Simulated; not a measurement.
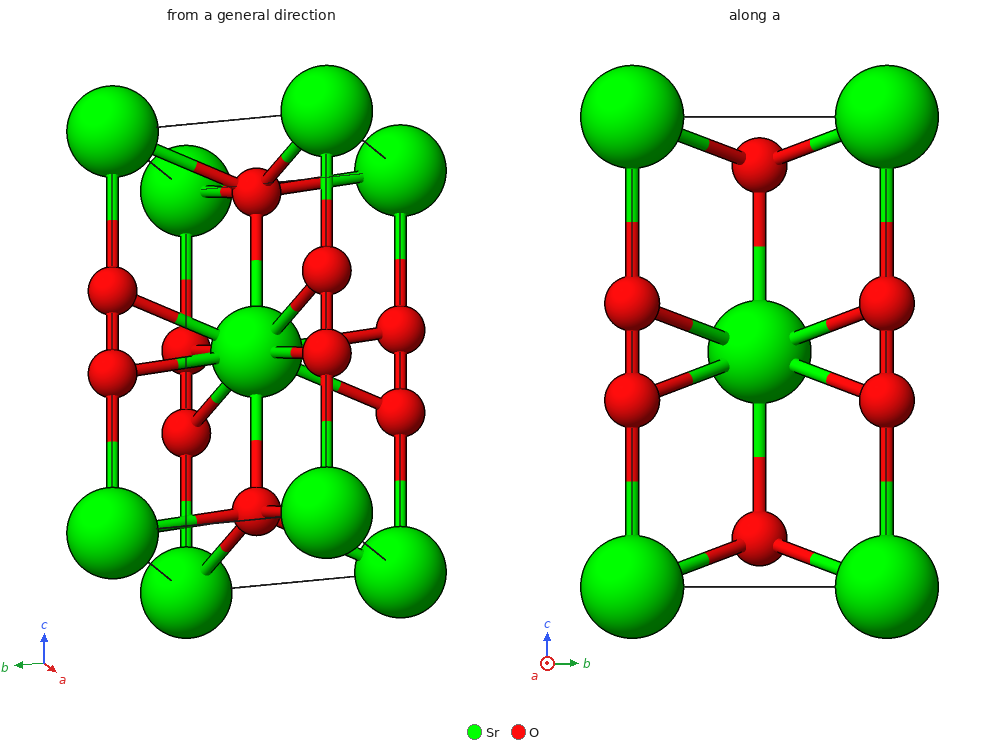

This ball-and-stick model is shown from a general direction and along the a axis. One conventional unit cell is framed, with atoms on its boundary repeated.

Unit-cell dimensions: a = 3.550 Å, b = 3.550 Å, c = 6.550 Å, α = 90.00°, β = 90.00°, γ = 90.00°.

Treated as bonds: O–O up to 1.53 Å, O–Sr up to 3.28 Å (cut-off distances).

> Work out the formula from the picture.

SrO₂. The cell holds 2 Sr, 4 O, counting shared atoms by their share.

> To which lattice type does it belong?

Body-centred tetragonal.

> Name the space group.

I4/mmm (No. 139), with Sr on 2a and O on 4e.

> What does the coordination shell of Sr look like?

Ten O at about 2.6 Å.

> Describe the connectivity.

With all bonds counted the structure is a three-dimensional framework. Leaving out the bonds to Sr, what remains is separate O2 groups.

The starting point was a structure as deposited in the Crystallography Open Database. Earlier steps of the study may have refined or changed the cell and positions. It was the input of a calculation with the program.

At this level of theory the cell isn't at rest (compressed, at 8 GPa and force components up to 4.9 eV/Å), so its distances can differ from those at equilibrium, the more so the softer the solid.

Timing: a run of the r2SCAN single point behind this (3 atoms in its input) took 10 s (wall time) on one thread (processor not recorded). The program was a development build.
